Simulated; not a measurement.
# TiO2: what the fields show

Input file:

```
crystal:
  lattice:
    - [-2.97316, 3.287369, 3.287402]
    - [2.97316, -3.287369, 3.287402]
    - [2.97316, 3.287369, -3.287402]
  atoms:
    - { symbol: Ti, position: [0.0, 0.5, 0.0] }
    - { symbol: Ti, position: [0.0, 0.0, 0.5] }
    - { symbol: Ti, position: [0.495245, 0.245245, 0.25] }
    - { symbol: Ti, position: [0.504755, 0.754755, 0.75] }
    - { symbol: O, position: [0.695081, 0.69523, 0.500149] }
    - { symbol: O, position: [0.695081, 0.194932, 0.999851] }
    - { symbol: O, position: [0.804516, 0.749617, 0.054899] }
    - { symbol: O, position: [0.194718, 0.749617, 0.445101] }
    - { symbol: O, position: [0.805282, 0.250383, 0.554899] }
    - { symbol: O, position: [0.304919, 0.805068, 0.000149] }
    - { symbol: O, position: [0.195484, 0.250383, 0.945101] }
    - { symbol: O, position: [0.304919, 0.30477, 0.499851] }
hamiltonian:
  xc: pbesol
  pseudopotentials: { kind: paw }
kpoints:
  mp_grid: { grid: [6, 6, 6] }
  band_path:
    path:
      - [[0.0, 0.0, 0.0], [-0.5, 0.0, 0.0], [-0.5, -0.5, 0.5], [0.0, 0.0, 0.0], [0.4544894662, -0.4544894662, -0.4544894662], [-0.25, -0.25, -0.25], [0.0, -0.5, 0.0], [-0.4544894662, -0.5455105338, 0.4544894662], [-0.5, -0.5, 0.5]]
      - [[-0.5, 0.0, 0.0], [-0.25, -0.25, -0.25]]
    npoints: 10
scf:
  occupations: { method: fermi_dirac, width: 0.05 }
  n_extra_bands: 30
output:
  forces: true
  stress: true
  eigenvalues: true
  fatbands: false
  write_density: true
  write_potential: true
  elf: true
  volumetric_format: npy
```

Run with:

```sh
dft run input.yaml --threads 4 --pin off --max-ram 11264MiB --backend cpu --events-out ev --progress --plain --runs-dir out
```

Below, planes, directions and counts refer to the conventional cell (a = 5.95 Å, b = 6.57 Å, c = 6.57 Å, α = 90.00°, β = 90.00°, γ = 90.00°).

Space group Imma; a cell that goes back to a database of computed crystals (as listed there, or changed since), not necessarily the ambient phase; computed pressure about −8 GPa in this cell.

All numbers below come from an electronic-structure code, Kohn-Sham DFT of a periodic cell, PBEsol, built-in PAW.

In a PAW calculation such maps are meaningful between the atoms, not at the nuclei.

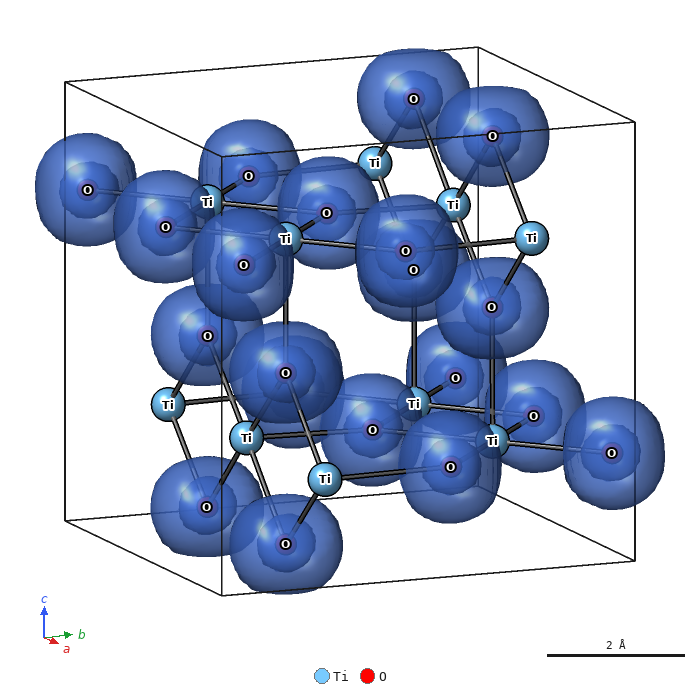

Figure 1. Isosurface of the electron localisation function at 0.75 (blue), seen slightly off an axis. Only the valence region is drawn (cores and ρ < 0.01 e/Å³ removed). Sticks mark near contacts.

Question: Identify the bonds, lone pairs and shells in this picture.

Answer: The ELF exceeds this value in 16 regions wrapped around O (the valence shell of each), counted in one cell of 24 atoms. Any copies at cell faces, edges or corners count once.


Ti–O (1.94 Å): the ELF peaks at about 0.80 in the valence shell of O, 0.6 Å from its nucleus, and is about 0.20 at the midpoint (no shared electron pair shows on this line). Ti–O (1.98 Å): the ELF peaks at about 0.85 in the valence shell of O, 0.6 Å from its nucleus, and is about 0.20 at the midpoint: no shared electron pair shows on this line.

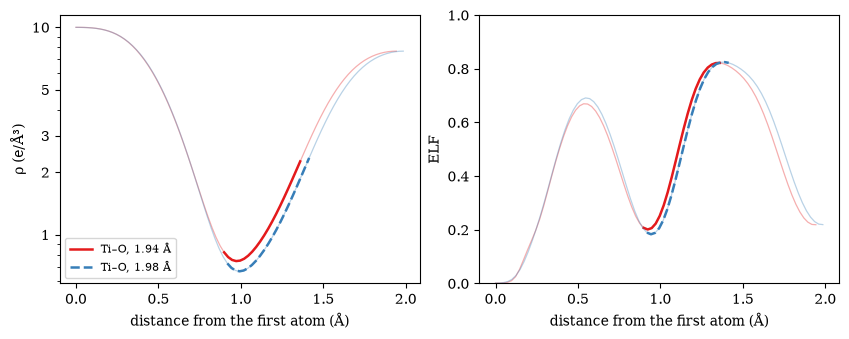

Figure 2. Valence charge density (pseudo) and ELF along straight lines between neighbouring atoms. Thin, pale parts lie inside the atomic spheres.

Question: What can be read from the curves?

Answer: Ti–O (1.94 Å): ρ at the midpoint is about 0.75 e/Å³; the ELF peaks at about 0.80 in the valence shell of O, 0.6 Å from its nucleus, and is about 0.20 at the midpoint (no localised pair shows between them).
Ti–O (1.98 Å): ρ at the midpoint is about 0.67 e/Å³; the ELF peaks at about 0.85 in the valence shell of O, 0.6 Å from its nucleus, and is about 0.20 at the midpoint; no localised pair shows between them.

Question: Does the calculation give a band gap?

Answer: It is gapped, with a Kohn–Sham gap of 1.8 eV on the k-point mesh, an upper bound to the gap of this method.

The PBEsol band structure behind this (12 atoms in its input) took 17 s of wall time on 4 threads of Arm Neoverse V2, with a peak memory of 0.91 GiB. The host was shared, so the time is rough. The program was a development build.
